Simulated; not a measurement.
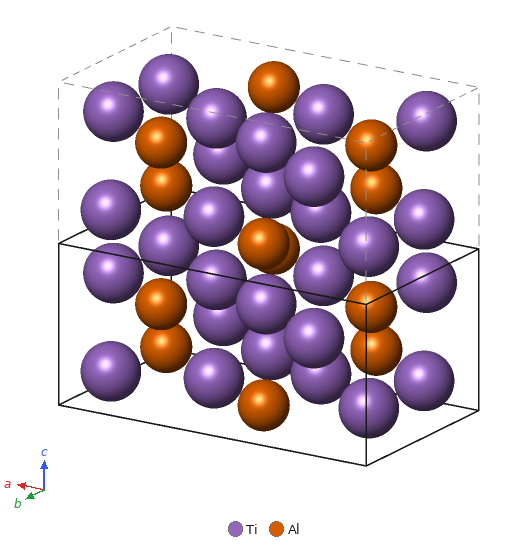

We look at a spheres-only model of the crystal from a general direction. The picture spans 1×1×2 cells, one conventional unit cell being drawn with solid lines.

Summary of the structure:

- Chemical formula Ti3Al.
- It belongs to space group C2/m (No. 12) and has a base-centred monoclinic lattice.
- One cell contains 12 Ti, 4 Al, 16 atoms in all.
- Each Ti has eight Ti and four Al in a distorted anticuboctahedral arrangement. The neighbours of Al are twelve Ti in a distorted anticuboctahedral arrangement.

Starting structure: a structure as deposited in the Crystallography Open Database. The cell was then strained or its atoms displaced on purpose. A calculation with the program used it as input.

The PBE single point behind this (8 atoms in its input) took 71 s on 2 threads of Intel Xeon at 2.7 GHz, with a peak memory of 1.4 GiB. The host was shared with other jobs. The program was a development build.
